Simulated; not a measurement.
## Electronic structure of SrTiO$_{3}$ in real space

```
Sr Ti O
1.0
     3.93644    0.00000    0.00000
     0.00000    3.93644    0.00000
     0.00000    0.00000    3.93644
Sr Ti O
1 1 3
Cartesian
  0.0000 0.0000 0.0000
  1.9682 1.9682 1.9682
  1.9682 0.0000 1.9682
  1.9682 1.9682 0.0000
  0.0000 1.9682 1.9682
```

Space group Pm-3m; a cell that goes back to a database of computed crystals (as listed there, or changed since), not necessarily the ambient phase; computed without spin polarisation.

These are results of an electronic-structure code, DFT PBE, scalar-relativistic, plane waves, PAW, not measurements.

In a PAW calculation such maps are meaningful between the atoms, not at the nuclei.

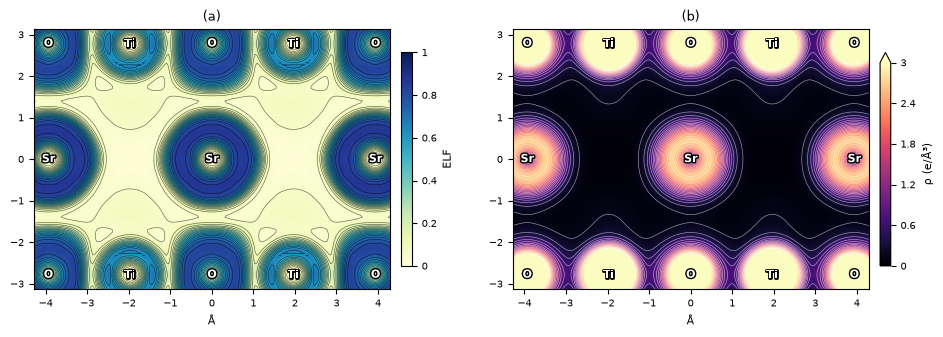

Figure 1. (a) electron localisation function; (b) valence electron density on the (110) plane of the conventional cell.

> Describe what can be read from this map.

The section cuts through Sr, Ti and O sites. Ti–O (1.97 Å): ρ is about 0.68 e/Å³ halfway; the ELF peaks at about 0.85 in the valence shell of O, 0.6 Å from its nucleus, and is about 0.20 at the midpoint: no shared electron pair shows on this line. Sr–O (2.78 Å): the density is about 0.14 e/Å³ at the midpoint; the ELF is about 0.05 at the midpoint: a largely ionic contact. Between the atoms the lowest density in this plane is 0.03 e/Å³. The features right at Sr and Ti lie inside the PAW spheres, where the map follows smoothed inner orbitals and isn't to be read closely.

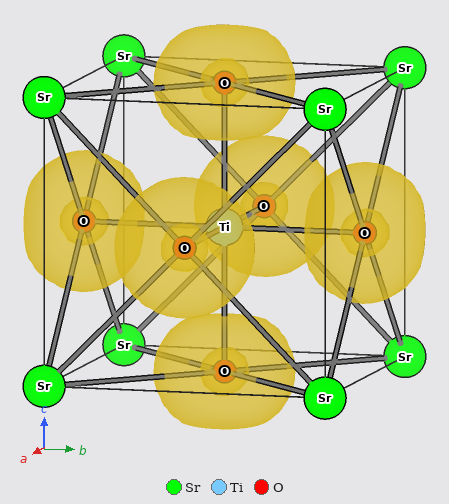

Figure 2. Isosurface of the ELF at 0.65 (yellow), seen slightly off an axis. Only the valence region is drawn (cores and ρ < 0.01 e/Å³ removed). Sticks mark near contacts.

> What do the ELF domains correspond to?

The ELF exceeds this value in three regions wrapped around O (the valence shell of each), counted in one cell of 5 atoms. Regions shared between cells count once.

> Does the calculation make it a metal, or give it a gap?

It is gapped, with a Kohn–Sham gap of 1.8 eV on the k-point mesh (the band edges may lie off the mesh, which would make the gap smaller).

Cost: the PBE cell relaxation behind this (5 atoms in its input) took 4.4 s on 8 threads of Arm Neoverse N1, with a peak memory of 0.41 GiB. Launch command: `dft run input.yaml --threads 8 --pin off --max-ram 16384MiB --backend cpu --events-out ev --progress --plain --runs-dir out`. The host was shared, and the program was a development build.
